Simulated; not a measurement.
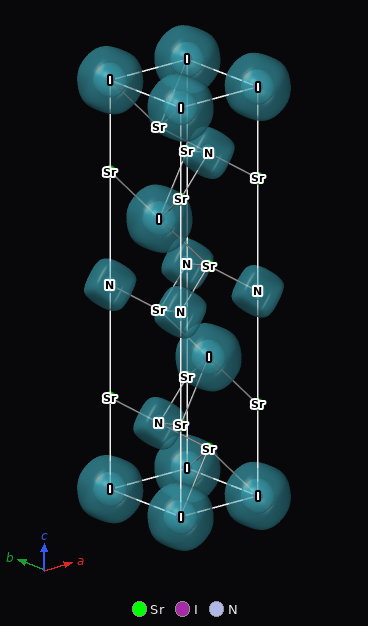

Figure 1: Sr₂IN. Isosurface of the ELF at 0.6 (cyan), seen at an oblique angle. Core shells and regions of very low density are left out. Sticks mark near contacts.

Space group R-3m; started from the measured structure prototype, which need not be the ambient phase.

Level of theory: DFT, PBE-D4, plane waves, PAW.

In a PAW calculation such maps are meaningful between the atoms, not at the nuclei.

```
Sr I N
1.0
     3.98424    0.00000    0.00000
    -1.99212    3.45045    0.00000
     0.00000    0.00000   23.17466
Sr I N
6 3 3
Direct
  0.00000 0.00000 0.22349
  0.66667 0.33333 0.55682
  0.33333 0.66667 0.89015
  0.66667 0.33333 0.10985
  0.33333 0.66667 0.44318
  0.00000 0.00000 0.77651
  0.00000 0.00000 0.00000
  0.66667 0.33333 0.33333
  0.33333 0.66667 0.66667
  0.33333 0.66667 0.16667
  0.00000 0.00000 0.50000
  0.66667 0.33333 0.83333
```

**Describe the localisation domains.**

At this value the surface marks out three regions wrapped around I (the valence shell of each) and three regions wrapped around N (the valence shell of each), counted in one cell of 12 atoms. Regions shared between cells count once.

Values along some short contacts:
Sr–N (2.65 Å): the ELF is about 0.10 at the midpoint (a largely ionic contact). Sr–I (3.43 Å): the ELF peaks at about 0.75 in the valence shell of I, 1.3 Å from its nucleus, and drops to about 0.05 between the two atoms (a largely ionic contact).

The PBE-D4 relaxation behind this (4 atoms in its input) took 64 s of wall time on 2 threads of Arm Neoverse N1, with a peak memory of 0.47 GiB. Launch command: `dft run input.yaml --threads 2 --pin off --max-ram 2211MiB --backend cpu --events-out ev --progress --plain --runs-dir out`. The host was shared with other jobs. The program was a development build.
